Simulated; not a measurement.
Read the following structure.

```cif
data_structure
_symmetry_space_group_name_H-M 'P 1'
_symmetry_Int_Tables_number 1
_cell_length_a 6.2169
_cell_length_b 6.2169
_cell_length_c 5.3391
_cell_angle_alpha 90.000
_cell_angle_beta 90.000
_cell_angle_gamma 90.000
_cell_volume 206.36
loop_
_atom_site_label
_atom_site_type_symbol
_atom_site_fract_x
_atom_site_fract_y
_atom_site_fract_z
_atom_site_occupancy
Co1 Co 0.00000 0.00000 0.25000 1
Co2 Co 0.00000 0.00000 0.75000 1
Sn1 Sn 0.16600 0.66600 0.00000 1
Sn2 Sn 0.33400 0.16600 0.00000 1
Sn3 Sn 0.33400 0.83400 0.50000 1
Sn4 Sn 0.16600 0.33400 0.50000 1
Co3 Co 0.50000 0.50000 0.75000 1
Co4 Co 0.50000 0.50000 0.25000 1
Sn5 Sn 0.66600 0.16600 0.50000 1
Sn6 Sn 0.83400 0.66600 0.50000 1
Sn7 Sn 0.83400 0.33400 0.00000 1
Sn8 Sn 0.66600 0.83400 0.00000 1
```

Summarise the structure in words.

The formula is CoSn2. The atoms follow space group I4/mcm (No. 140); the Bravais lattice is body-centred tetragonal. It has 12 atoms to the cell (4 Co, 8 Sn).

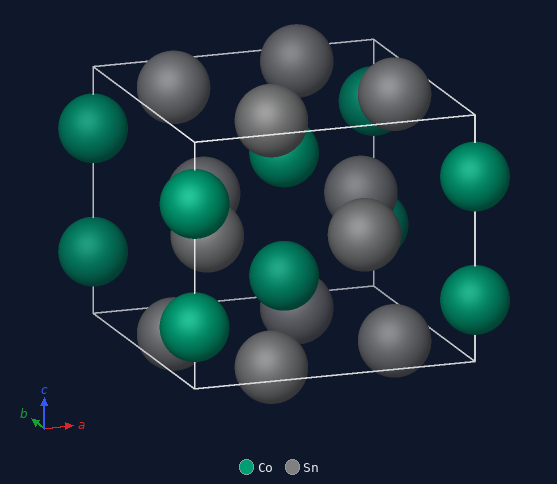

Crystal structure, spheres-only style, seen slightly off an axis. The edges of the conventional unit cell are marked. Colours: cobalt teal, tin grey.

The cell started as a structure as deposited in the Crystallography Open Database. It was relaxed with DFT PBEsol, scalar-relativistic, plane waves, PAW under a constraint or pressure on the cell, so some stress remains.

Run time: the run behind this (6 atoms in its input) took 2.2 min (wall time) on one thread of AMD EPYC 7R43 (Zen 3), with a peak memory of 0.61 GiB. The command was `dft run input.yaml --threads 1 --pin off --max-ram 2560MiB --backend cpu --events-out ev --progress --plain --runs-dir out`. The host was shared, so the time is rough. The program was a development build.
